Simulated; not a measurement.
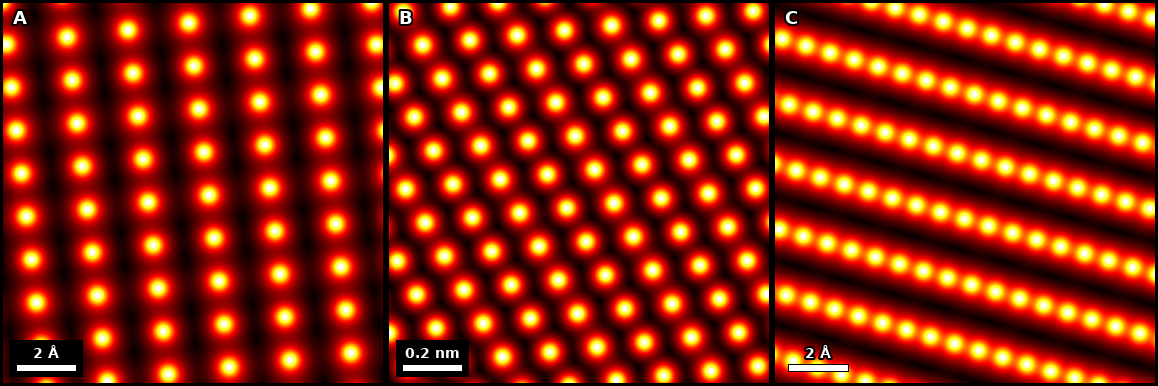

Three views of ZnCu (Pm-3m, No. 221) along different zone axes. Computed as the sum of neutral-atom potentials (tabulated electron scattering factors, B = 0.5 Å²) projected along the beam and smoothed by 0.25 Å; brighter is more positive. The display is stretched by a gamma of 0.6; percentages refer to the linear signal. Model: the end point of a relaxation with DFT PBE, scalar-relativistic, plane waves, PAW.

Space group Pm-3m (No. 221). a = 2.965 Å, b = 2.965 Å, c = 2.965 Å, α = 90.00°, β = 90.00°, γ = 90.00°
| atom | site | symmetry | x | y | z |
| --- | --- | --- | --- | --- | --- |
| Zn | 1b | m-3m | 0.5000 | 0.5000 | 0.5000 |
| Cu | 1a | m-3m | 0.0000 | 0.0000 | 0.0000 |

**Match the panels to the zone axes [110], [210] and [211].**

A is [110]: projected cell 2.10 × 2.96 Å, 90°. B is [210]: projected cell 1.33 × 2.96 Å, 90°. C is [211]: projected cell 1.71 × 2.10 Å, 90°.

Run time: the PBE cell relaxation behind this (2 atoms in its input) took 63 s of wall time on one thread (processor not recorded). Command: `dft run input.yaml --threads 1 --pin off --max-ram 2560MiB --backend cpu --events-out ev --progress --plain --runs-dir out`. The program was a development build.
